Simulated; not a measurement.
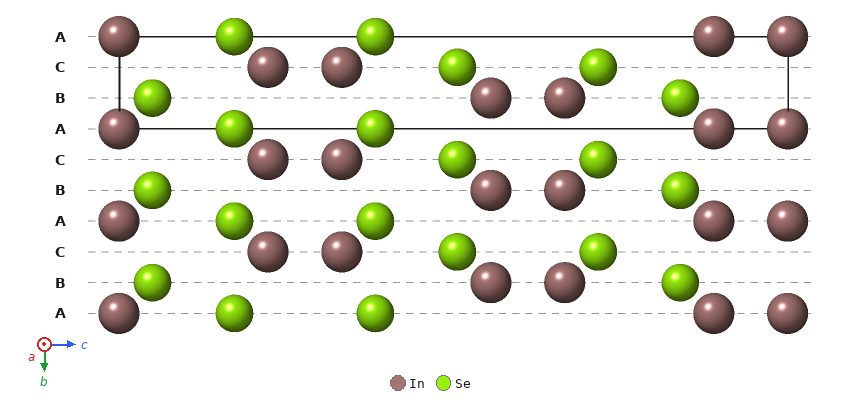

The picture looks along a close-packed row of the hexagonal mesh; c points to the right. The dashed lines mark the three columns A (0, 0), B (1/3, 2/3) and C (2/3, 1/3). The sequence starts with the first layer at or above the cell's origin.

System InSe (space group R3m, No. 160); source of the atomic positions: the input geometry of an electronic-structure calculation (not necessarily at equilibrium).

Question: Read off the stacking sequence over one period.

Answer: In(A) – Se(B) – Se(A) – In(C) – In(C) – Se(A) – Se(C) – In(B) – In(B) – Se(C) – Se(B) – In(A) (twelve layers in 25.23 Å).

Cost: the calculation behind this (4 atoms in its input) needed 2.1 min of wall time on one NVIDIA H100 GPU, with 4 threads of AMD EPYC 7R13 (Zen 3). The host was shared, and the program was a development build.
